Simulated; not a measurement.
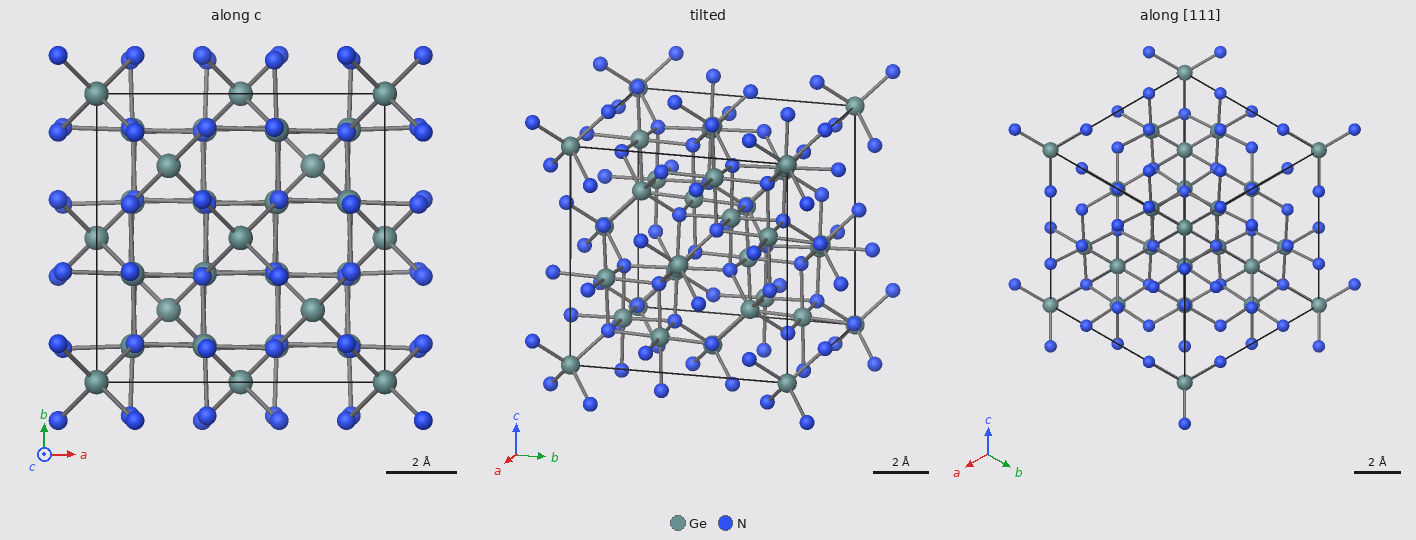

The figure gives a ball-and-stick picture of the atoms, viewed along the c axis, slightly off an axis and along [111]. The edges of the conventional unit cell are marked. Some atoms of the next cells are drawn as well. Cell: a = 8.309 Å, b = 8.309 Å, c = 8.309 Å, α = 90.00°, β = 90.00°, γ = 90.00°.

- Its composition is Ge₃N₄.
- It takes space group Fd-3m (No. 227) on a face-centred cubic lattice.
- Counting shared atoms by their share gives 24 Ge, 32 N, or 56 atoms.
- About every N there are four Ge at about 1.9 to 2.0 Å. Ge takes two kinds of site: 16d with six N in an octahedral arrangement at about 2.0 Å; 8a with four N in a tetrahedral arrangement at about 1.9 Å.
- The bonds build a three-dimensional framework.

The starting point was a structure as deposited in the Crystallography Open Database. Earlier steps of the study may have refined or changed the cell and positions. The program was used for an electronic-structure calculation on it.

Time and hardware: the run behind this (14 atoms in its input) took 19 s of wall time on one thread of Arm Neoverse V1. The command was `dft run input.yaml --threads 1 --pin off --max-ram 2560MiB --backend cpu --events-out ev --progress --plain --runs-dir out`. The host was shared, and the program was a development build.
